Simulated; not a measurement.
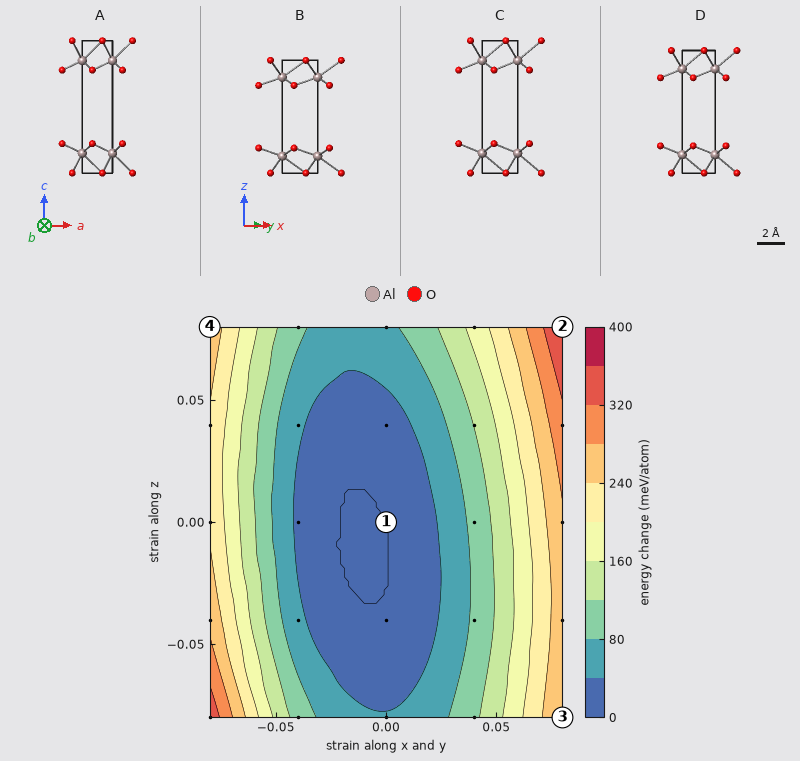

Energy scan for a crystal of Al2O3 (P-6m2), in which the cell is strained equally along x and y and separately along z, with the atoms kept at their fractional coordinates. x, y and z are the Cartesian axes of the input. The map is interpolated between the computed points (dots). The frames are shuffled; each belongs to one numbered point. A ball-and-stick model of the cell of the calculation, repeated 1 × 1 × 1 with one cell outlined, seen along the b axis.

Theory: DFT r2SCAN, scalar-relativistic, plane waves, PAW. Settings: plane-wave cutoff 500 eV; k-point mesh 12 × 12 × 4; occupations gaussian; smearing width 0.05 eV; no spin polarisation. Energies (free energies at the smearing named) are counted from the cell as listed in its source, which wasn't relaxed.

Which frame belongs to which numbered point?

Point 1 is frame D, at (0.000, 0.000) and 0 meV/atom; 2 is frame C, at (0.080, 0.080) and 362 meV/atom; 3 is frame B, at (0.080, −0.080) and 280 meV/atom; 4 is frame A, at (−0.080, 0.080) and 266 meV/atom. In pairs of (strain along x and y; strain along z): the lowest computed point lies at (0.000, 0.000) (0 meV/atom), the highest at (0.080, 0.080) (362 meV/atom). The valley is tilted: raising the in-plane strain is made harder by raising the strain along z. Over the ranges scanned the energy rises more along the first axis, the in-plane strain. The pressure runs from −24.4 GPa at (0.080, 0.080) to 52.8 GPa at (−0.080, −0.080).

Limits of the set-up: without a dispersion correction the spacing of layers or molecules that only dispersion holds together is unreliable.

Run times: 25 of the runs behind this (r2SCAN single point; inputs of 5 atoms) took 11 to 30 s of wall time each (median 17 s), on one thread of virtual AMD Turin (Zen 5). Launch command: `dft run input.yaml --threads 1 --pin off --max-ram 2560MiB --backend cpu --events-out ev --progress --plain --runs-dir out`. The hosts were shared, so the times are rough. The program was a development build.
